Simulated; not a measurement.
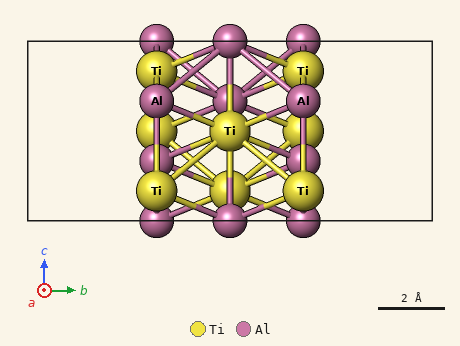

Starting structure of a wire of composition TiAl. Style: ball-and-stick. Shown: the cell of the calculation, with the vacuum cut short, along the a axis.

Case: wire along [1 1 1], 16 atoms a period.

Computed with DFT PBE, scalar-relativistic, plane waves, PAW.

The input:
```yaml
crystal:
  lattice:
    - [14.2, 0.0, 0.0]
    - [0.0, 13.8, 0.0]
    - [0.0, 0.0, 5.5188398667]
  atoms:
    - { symbol: Ti, position: [0.4083941527, 0.5, 0.1666666667] }
    - { symbol: Ti, position: [0.3167883054, 0.3367350043, 0.5] }
    - { symbol: Ti, position: [0.3167883054, 0.6632649957, 0.5] }
    - { symbol: Ti, position: [0.6832116946, 0.3367350043, 0.1666666667] }
    - { symbol: Ti, position: [0.6832116946, 0.6632649957, 0.1666666667] }
    - { symbol: Ti, position: [0.5916058473, 0.5, 0.5] }
    - { symbol: Ti, position: [0.5, 0.3367350043, 0.8333333333] }
    - { symbol: Ti, position: [0.5, 0.6632649957, 0.8333333333] }
    - { symbol: Al, position: [0.3167883054, 0.3367350043, 0.0] }
    - { symbol: Al, position: [0.3167883054, 0.6632649957, 0.0] }
    - { symbol: Al, position: [0.5916058473, 0.5, 0.0] }
    - { symbol: Al, position: [0.5, 0.3367350043, 0.3333333333] }
    - { symbol: Al, position: [0.5, 0.6632649957, 0.3333333333] }
    - { symbol: Al, position: [0.4083941527, 0.5, 0.6666666667] }
    - { symbol: Al, position: [0.6832116946, 0.3367350043, 0.6666666667] }
    - { symbol: Al, position: [0.6832116946, 0.6632649957, 0.6666666667] }
basis:
  ecutwfc: 420
kpoints:
  mp_grid: { grid: [1, 1, 10] }
hamiltonian:
  xc: pbe
scf:
  occupations: { method: gaussian, width: 0.05 }
output:
  forces: true
  stress: true
  eigenvalues: true
  populations: true
  write_density: true
  write_potential: true
  elf: true
  volumetric_format: npy
relax:
  adjacent_minimum: "off"
  f_tol: 0.02
  max_steps: 45
  cell: { fix: [a, b, alpha, beta, gamma], stress_tol: 0.03 }
```

Run as
```bash
dft run input.yaml --threads 4 --pin off --max-ram 11264MiB --backend cpu --events-out ev --progress --plain --runs-dir out
```

Q: Where does the relaxation end?

A: The largest moves relative to the centre of the atoms, 0.45 Å, are those of Al12 and Al13. By element the largest moves are Al 0.45 Å, Ti 0.38 Å. Along the periodic axis the drawn cell goes c 5.519 → 5.467 Å (−0.9 %). Among the contacts that change: Ti1–Ti6 3.186 → 2.575 Å, Al11–Al14 3.186 → 2.798 Å, Ti2–Ti7 3.186 → 2.834 Å, Ti1–Ti2 3.186 → 2.908 Å. New near contacts form, among them: Ti1–Ti6 (3.19 → 2.58 Å). Bond angles that change, for instance: Ti2–Al12–Ti4 180.0° → 154.5°, Al11–Ti5–Al13 70.5° → 91.3°, Ti1–Al12–Ti7 109.5° → 93.2°. After 7 accepted moves (8 points after the start) the energy has fallen by 1.913 eV per cell of the calculation. The largest force component goes from 1.2 to 0.019 eV/Å. At 1 point the geometry stayed and the basis and grid were re-selected for the new cell (energy shift of 0.5 meV per cell of the calculation at most each time). Cost: 2 min on 4 threads of Arm Neoverse V2 (shared host), peak memory 2.5 GiB.

Step by step:

```tsv
step	E − E(0), meV/atom	largest force component, eV/Å	note
0	0.00	1.2410	
1	-75.87	0.6048	
2	-106.88	0.4865	
3	-116.51	0.2091	
4	-118.73	0.0976	
5	-119.22	0.1123	
6	-119.51	0.0452	
7	-119.57	0.0188	
8	-119.54	0.0188	same geometry, new basis
```

The end point in the same view:

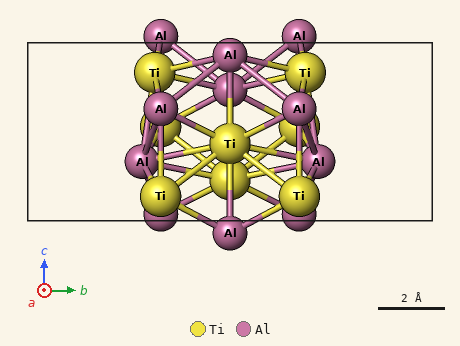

Limits of the set-up: the k-point mesh may be coarse for a cell with partly filled bands.
